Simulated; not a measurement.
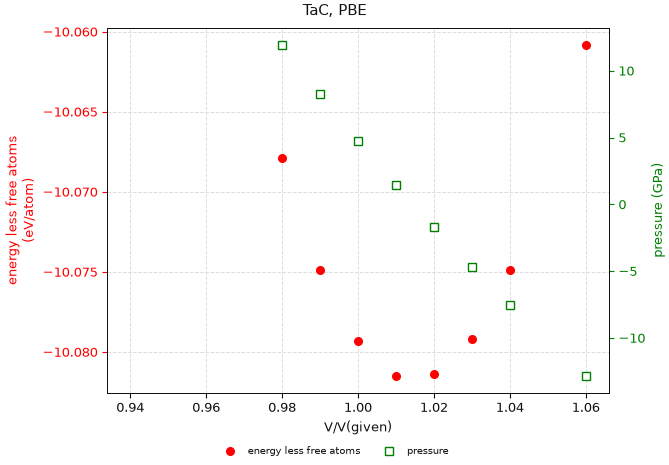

Plotted: energy less free atoms and pressure against V/V(given) for TaC, space group Fm-3m (No. 225).

Starting cell:
```
CELL_PARAMETERS angstrom
0.00000 2.22700 2.22700
2.22700 0.00000 2.22700
2.22700 2.22700 0.00000
ATOMIC_POSITIONS crystal
Ta 0.00000 0.00000 0.00000
C 0.50000 0.50000 0.50000
```

How it was computed, with an electronic-structure code: periodic Kohn-Sham DFT of a crystal at fixed atoms, scaled to the stated factor times the given cell; pressure positive in compression, energy less spherical unpolarised free atoms. Level: PBE.

method all-electron LAPW; relativity scalar; k mesh 13×13×13; occupations Fermi–Dirac; smearing width 0.08 eV; basis error target 0.25 (meV/atom); nucleus Gaussian.

V(given) is 11.04 Å³/atom.

The points at V/V(given) 0.9400, 0.9405, 0.9600 and 0.9700 are left out of the plot. What values does the calculation give there?

| V/V(given) | energy less free atoms (eV/atom) | pressure (GPa) |
| --- | --- | --- |
| 0.9400 | −10.0126 | 28.7 |
| 0.9405 | −10.0136 | 28.5 |
| 0.9600 | −10.0460 | 19.9 |
| 0.9700 | −10.0583 | 15.8 |

Limits of the calculation: no spin-orbit coupling on heavy atoms.

Time and hardware: 12 timed runs behind this (inputs of 2 atoms) took 28 to 39 s of wall time each (median 32 s), on one thread of Arm Neoverse V2. Launch command: `dft run input.yaml --threads 1 --pin off --max-ram 3072MiB --backend cpu --events-out ev --progress --plain --runs-dir out`. The hosts were shared, so the times are rough. The program was a development build.
